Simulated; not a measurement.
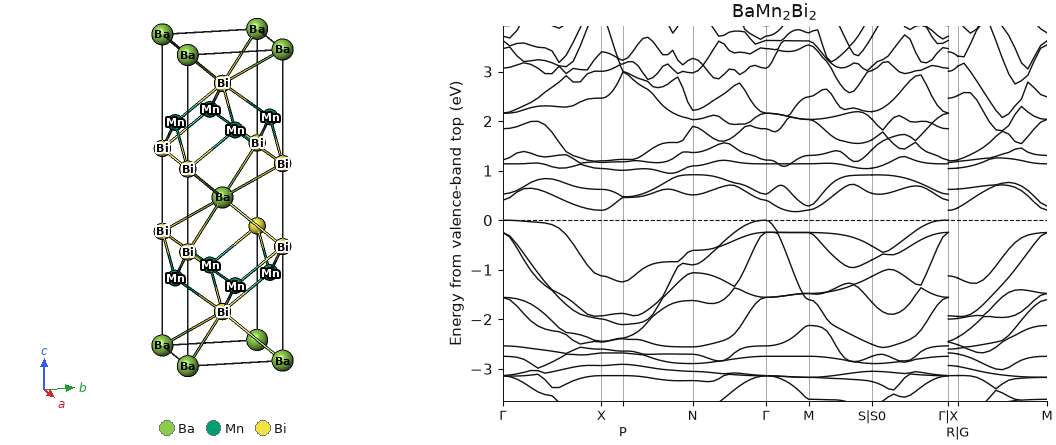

Band structure, beside the structure. Energies are counted from the top of the valence band.

The material is BaMn₂Bi₂, space group I4/mmm (No. 139), 5 atoms in the cell; a = 7.94 Å, b = 7.94 Å, c = 7.94 Å, α = 147.21°, β = 147.21°, γ = 47.06°.

DFT PBE, scalar-relativistic, plane waves, PAW, spin-polarised, 12×12×12 k mesh, 420 eV cutoff, Gaussian smearing of 0.01 eV.

Metal, semiconductor or insulator, and what is the gap?

The material is gapped. The gap along this path is 0.17 eV and indirect, from the valence-band top at Γ to the conduction-band bottom between Γ and M; the smallest direct gap is 0.40 eV, between Γ and M.

How many bands meet at the valence-band top?

The top valence level at Γ is a single band, not degenerate (spin aside).

What are the direct gaps at Γ, X and N?

The direct gaps are 0.40 eV at Γ, 1.33 eV at X and 1.12 eV at N.

The run is spin-polarised and the atoms carry moments, yet one set of bands shows. Why?

The order is antiferromagnetic: the moments cancel, and along this path the two spins have the same bands.

Spin-orbit coupling is left out, which matters for Bi.

The run behind this (5 atoms in its input, 3 SCF iterations) took 12 min of wall time on 2 threads of Arm Neoverse V1, with a peak memory of 2.7 GiB. The command was `dft run input.yaml --threads 2 --pin off --max-ram 5120MiB --backend cpu --events-out ev --progress --plain --runs-dir out`. The host was shared with other jobs. The program was a development build.
